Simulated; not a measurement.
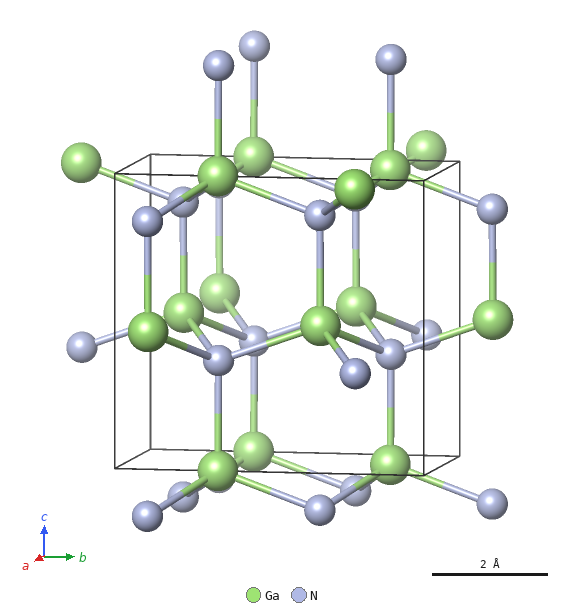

Structure drawing (ball-and-stick), viewed slightly off an axis. Thin lines show the conventional unit cell, with boundary atoms drawn in all their periodic places. Every bond is drawn to its end, so some atoms lie outside the box.

GaN, space group Cmc2_1 (No. 36), a = 3.098 Å, b = 5.513 Å, c = 5.184 Å, α = 90.00°, β = 90.00°, γ = 90.00°. It goes back to a structure based on an entry of the Crystallography Open Database. The cell was then strained or its atoms displaced on purpose. It was the input of a calculation with the program.

This one geometry was computed with an electronic-structure code (DFT, plane waves, PAW) at three levels of theory: PBE, HSE06 and r2SCAN. It was relaxed with r2SCAN and then strained.

Q: Which level gives the highest pressure at this volume, and what does that say about its equilibrium volume?

A: Highest: PBE (11.9 GPa), which points to the largest equilibrium volume. Lowest, with the smallest volume: HSE06 (5.6 GPa) and r2SCAN (5.6 GPa). Levels within 0.5 GPa of each other can't be told apart.

Q: How does the band gap change with the level of theory?

A: PBE: a gap of 1.97 eV, direct; r2SCAN: a gap of 2.39 eV, direct; HSE06: a gap of 3.26 eV, direct.

Q: Collect the results in a table.

A:
| level | cutoff (eV) | k-mesh of the run's cell | gap (eV) | pressure (GPa) |
| --- | --- | --- | --- | --- |
| PBE | 420 | 12×12×6 | 1.97 | 11.9 |
| HSE06 | 420 | 6×6×4 | 3.26 | 5.6 |
| r2SCAN | 500 | 12×12×6 | 2.39 | 5.6 |

Gaps are taken on the k-mesh, the band path or extra points of each run.

Wall times with 4 atoms in the input: PBE single point, 4.6 s; r2SCAN single point, 11 s; HSE06 single point, 41 s. They ran on 4 threads of Arm Neoverse V2. Launch command: `dft run input.yaml --threads 4 --pin off --max-ram 5529MiB --backend cpu --events-out ev --progress --plain --runs-dir out`. Each time covers all that its run computed. The hosts were shared, and the program was a development build.
